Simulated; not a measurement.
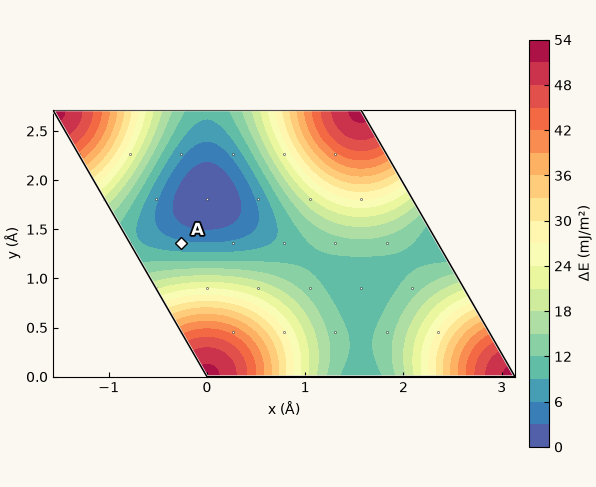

A bilayer of two MoS₂ sheets (1T type) (6 atoms in the cell). The upper layer of a bilayer is slid over the lower one; relaxed at each slide: nothing; the origin of the map has S4 above S3; the distance between the facing planes is held at 3.54 Å. Places are given modulo a cell vector. The map is drawn in real space over the plane of the slide. Grid: 6 × 6 points; 10 points were computed and 26 follow by symmetry. Energies are in mJ/m², from the lowest grid point. At a held distance the lowest stacking need not be the one that binds best once the distance relaxes. The calculation used DFT PBE+D3(BJ), scalar-relativistic, plane waves, PAW. Settings: cutoff 420 eV, k-mesh 12×12×1, gaussian smearing 0.1 eV, no spin polarisation.

In the figure: filled contours, dots at the grid points, the outline of one cell of the plane, the point A. Between grid points the surface is interpolated.

### Is A at rest? If not, where is it pushed?

A, at (1/6, 3/6) of the cell vectors, is not a stationary point. The computed force is 0.013 eV/Å in the plane, pointing up in the picture (components 0.002 and 0.013 eV/Å, for the cell of 8.51 Å², or 25 mJ/m² for each Å).

PAW datasets: the set soft_1.

Run time: the run behind this (6 atoms in its input) needed 8 min on one thread of Arm Neoverse N1. Launch command: `dft run input.yaml --threads 1 --pin off --max-ram 3072MiB --backend cpu --events-out ev --progress --plain --runs-dir out`. The host was shared with other jobs. The program was a development build.
